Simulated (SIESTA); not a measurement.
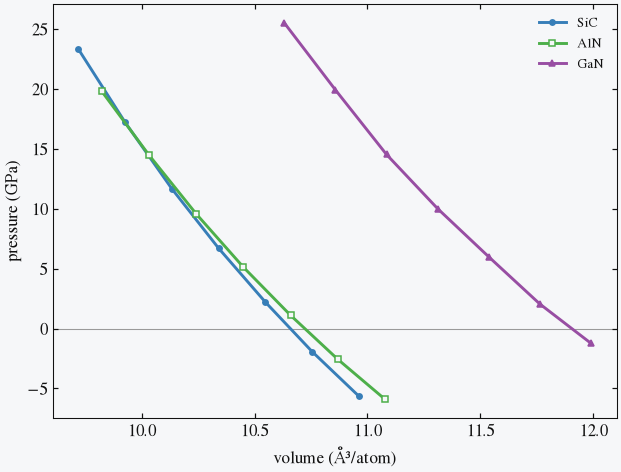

The figure shows the pressure against volume, with one curve for each compound, for AlN, GaN and SiC (all in space group P6_3mc (No. 186)).

How it was computed, with SIESTA 5.4.2: DFT in numerical atomic orbitals with pseudopotentials, no spin polarisation; energies at scaled volumes of the given cell, shape and fractions fixed, counted from the fit's minimum, third-order Birch-Murnaghan fit. Level: PBE.

occupations Fermi–Dirac; smearing width 0.05 eV; potentials PseudoDojo 0.4 standard, converted to PSML, two zetas on semicore shells.

Settings that differ: SiC: k mesh 10×10×5; AlN: k mesh 10×10×6; GaN: k mesh 10×10×5.

Give the values behind the plot as a table.

SiC:
```
volume (Å³/atom)  pressure (GPa)
            9.72           23.31
            9.93           17.20
           10.13           11.66
           10.34            6.70
           10.55            2.21
           10.75           -1.92
           10.96           -5.64
```

AlN:
```
volume (Å³/atom)  pressure (GPa)
            9.82           19.80
           10.03           14.48
           10.24            9.57
           10.45            5.12
           10.66            1.10
           10.87           -2.57
           11.08           -5.91
```

GaN:
```
volume (Å³/atom)  pressure (GPa)
           10.63           25.51
           10.86           19.92
           11.08           14.53
           11.31           10.01
           11.54            5.99
           11.76            2.05
           11.99           -1.23
```

Note: basis without polarisation orbitals (GaN); mulliken charges mean little with such far-reaching orbitals; the atomic fractions, and in a volume scan the shape, are frozen while scaling, which makes layered, chain and framework solids too stiff.

Timing: 3 timed runs behind this (PBE equation of state; inputs of 4 atoms) needed 4.9 to 24 min of wall time each, on one thread of various Arm Neoverse and Intel Xeon processors. The hosts were shared, so the times are rough.
